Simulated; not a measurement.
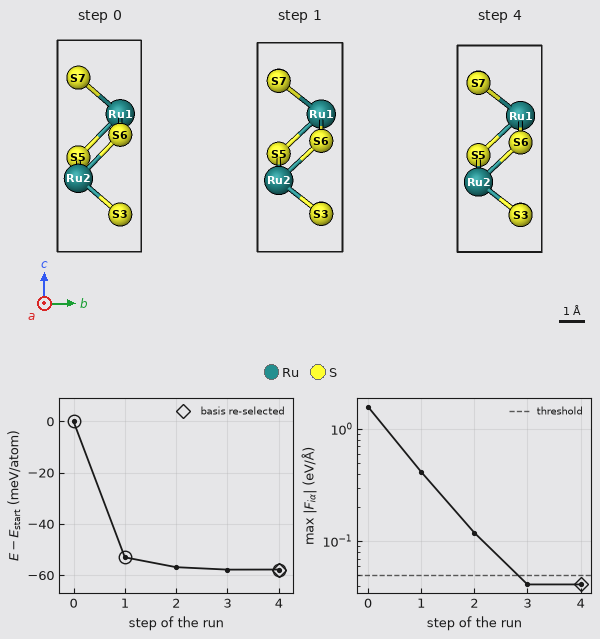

Frames of a relaxation of crystalline RuS$_{3}$ (a generated structure, set up in P2_1/m) (coarse preliminary run), marked on the history of the run. The picture is a ball-and-stick view of the cell of the calculation, seen along the a axis.

Case: Hf → Ru on all its sites, cell and atoms relaxed.

These are results of an electronic-structure code, DFT PBEsol, scalar-relativistic, plane waves, PAW, not measurements. Settings: plane-wave cutoff 420 eV; k-point mesh 4 × 6 × 4; occupations gaussian; smearing width 0.1 eV; no spin polarisation; cell and atoms relaxed; force threshold 0.05 eV/Å; at most 60 steps.

**Describe the path.**

After 3 accepted moves (4 points after the start) the energy has fallen by 57.8 meV per atom. Largest force component: 1.6 eV/Å at the start, 0.041 eV/Å at the end. The pressure goes from −3.69 to −0.24 GPa. At 1 point the geometry stayed and the basis and grid were re-selected for the new cell (energy shift of less than 0.05 meV per atom at most each time). The largest moves relative to the cell, 0.19 Å, are those of S atoms. By element the largest moves are S 0.19 Å, Ru 0.07 Å. The volume changes by −2.2 %, with a 4.840 → 4.825 Å (−0.3 %), b 3.427 → 3.446 Å (+0.5 %), c 8.721 → 8.519 Å (−2.3 %), β 97.1° → 97.7°. Among the contacts that change: Ru–S 2.472 → 2.364 Å, Ru–S 2.568 → 2.653 Å, S–S 2.009 → 2.082 Å, Ru–S 2.476 → 2.423 Å. Bond angles that change, for instance: Ru–S–Ru 140.9° → 131.3°, Ru–S–Ru 87.7° → 93.6°, Ru–S–Ru 87.6° → 90.6°. The space group stays P2_1/m (No. 11). The run took 78 s on 2 threads of Intel(R) Xeon(R) Processor @ 2.50GHz (Skylake/Cascade Lake) (shared host), peak memory 0.56 GiB. Energy changes below include the shifts from bases selected anew. From step 0 to 1: S atoms move most (0.19 Å), volume −1.3 %, energy −53.0 meV per atom. From step 1 to 4: S atoms move most (0.03 Å), volume −0.9 %, energy −4.8 meV per atom.

Limits of the set-up: without a dispersion correction the spacing of layers or molecules that only dispersion holds together is unreliable.
